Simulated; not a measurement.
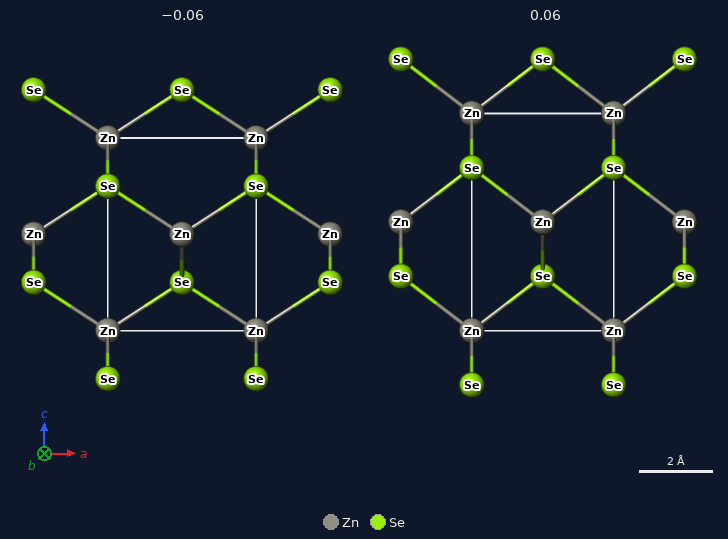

Solid ZnSe (set up in F-43m), under uniaxial strain along c (a, b relaxed, atoms fixed by symmetry), with energies (extrapolated to zero smearing) counted from the relaxed crystal, which is the row at zero; the cubic crystal is set up in a tetragonal cell with a = a(cubic)/√2 and c = a(cubic). The picture shows the first and the last member. A ball-and-stick model of the cell of the calculation, seen along the b axis.

Computed with an electronic-structure code: DFT PBEsol, scalar-relativistic, plane waves, PAW. (plane-wave cutoff 420 eV; k-point mesh 8 × 8 × 6; occupations gaussian; smearing width 0.02 eV; no spin polarisation; force threshold 0.008 eV/Å)

```json
{"strain": "−0.06", "energy (meV/atom)": "11.52", "a (Å)": "4.078", "c (Å)": "5.295", "band gap (eV)": "1.10"}
{"strain": "−0.04", "energy (meV/atom)": "5.24", "a (Å)": "4.045", "c (Å)": "5.408", "band gap (eV)": "1.14"}
{"strain": "−0.02", "energy (meV/atom)": "?", "a (Å)": "?", "c (Å)": "?", "band gap (eV)": "?"}
{"strain": "0.0", "energy (meV/atom)": "0.00", "a (Å)": "3.983", "c (Å)": "5.633", "band gap (eV)": "1.24"}
{"strain": "0.02", "energy (meV/atom)": "1.42", "a (Å)": "3.954", "c (Å)": "5.746", "band gap (eV)": "1.18"}
{"strain": "0.04", "energy (meV/atom)": "5.76", "a (Å)": "3.927", "c (Å)": "5.859", "band gap (eV)": "1.11"}
{"strain": "0.06", "energy (meV/atom)": "13.14", "a (Å)": "3.900", "c (Å)": "5.971", "band gap (eV)": "1.04"}
```

> One row is withheld. What does the calculation give there?

A parabola through three neighbouring rows (−0.06, −0.04, 0.0) gives, with Lagrange weights, (−0.3333)(11.52) + (1.0000)(5.24) + (0.3333)(0.00) = 1.40 meV/atom. The calculation gives 1.34 meV/atom (a = 4.014 Å, c = 5.521 Å). The estimate is 0.06 meV/atom too high. For the gap a parabola through the rows −0.06, −0.04, 0.0 gives 1.19 eV, and the calculation 1.19 eV (semilocal gaps, lower than measured ones as a rule). From the first member to the last: Se–Zn 2.431 → 2.456 Å.

The whole series:

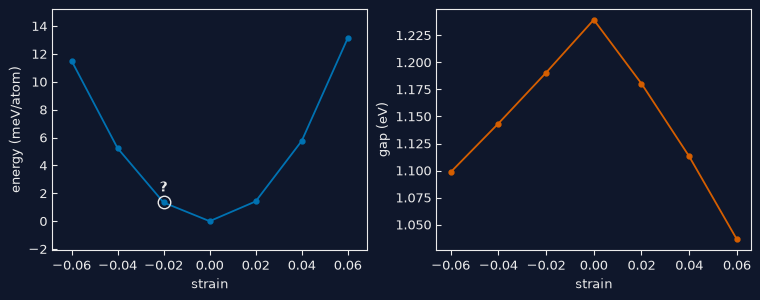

Wall time of the runs with 4 atoms in the input, where recorded: PBEsol single point, 9 s on one thread of Intel Xeon 6975P-C (Granite Rapids); PBEsol cell relaxation (6 runs), 33 to 39 s each on one thread of AMD EPYC 9R14 (Zen 4). Launch command: `dft run input.yaml --threads 1 --pin off --max-ram 2560MiB --backend cpu --events-out ev --progress --plain --runs-dir out`. Each time covers all that its run computed. The hosts were shared with other jobs. The program was a development build.
